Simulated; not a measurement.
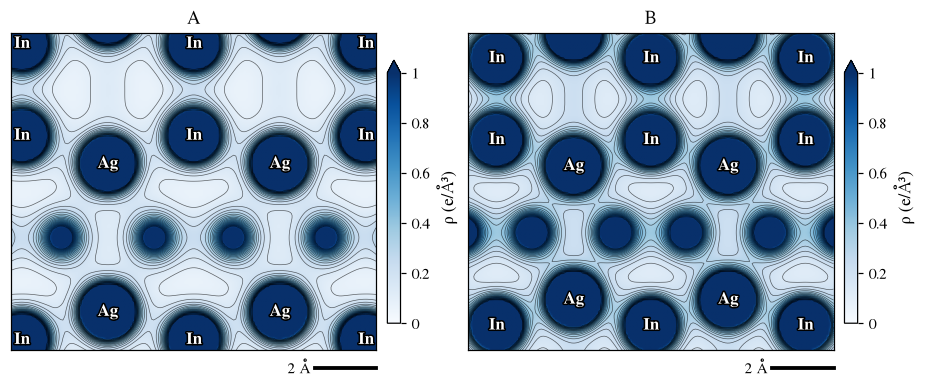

In2Ag. The valence pseudo-density of two cells that differ in size and shape, on the (110) plane of each (indices in the axes of the calculation cell), at one length scale and on one colour scale; one has 16.1 and the other 22.4 Å³ an atom.

Space group I4/mcm.

These are results of an electronic-structure code, DFT r2SCAN, scalar-relativistic, plane waves, PAW, not measurements.

The density is the valence pseudo-density of a PAW calculation; it isn't the true density close to the nuclei.

The larger cell:

```cif
data_structure
_symmetry_space_group_name_H-M 'P 1'
_symmetry_Int_Tables_number 1
_cell_length_a 5.6308
_cell_length_b 5.6308
_cell_length_c 5.6308
_cell_angle_alpha 105.032
_cell_angle_beta 105.032
_cell_angle_gamma 118.770
_cell_volume 134.68
loop_
_atom_site_label
_atom_site_type_symbol
_atom_site_fract_x
_atom_site_fract_y
_atom_site_fract_z
_atom_site_occupancy
In1 In 0.15519 0.65519 0.81038 1
In2 In 0.65519 0.84481 0.50000 1
In3 In 0.84481 0.34481 0.18962 1
In4 In 0.34481 0.15519 0.50000 1
Ag1 Ag 0.75000 0.75000 0.00000 1
Ag2 Ag 0.25000 0.25000 0.00000 1
```

The smaller cell: a = 5.055 Å, b = 5.055 Å, c = 5.055 Å, α = 104.52°, β = 104.52°, γ = 119.91°.

**Which is the denser cell? Describe the effect of the change.**

Panel B is the smaller cell, by 28 % in volume. From the larger cell to the smaller, In–In goes from 3.01 to 2.68 Å, and the density at its midpoint from 0.23 to 0.37 e/Å³; In–Ag goes from 2.96 to 2.67 Å, and the density at its midpoint from 0.21 to 0.35 e/Å³; the pressure goes from 0.0 to 50 GPa.

Cost: of two timed runs behind this (inputs of 6 atoms), the shorter took 4.3 min of wall time and the longer 6.1 min, on one thread of Arm Neoverse V2. Among them: r2SCAN cell relaxation, 4.3 min. Launch command: `dft run input.yaml --threads 1 --pin off --max-ram 2560MiB --backend cpu --events-out ev --progress --plain --runs-dir out`. The hosts were shared, and the program was a development build.
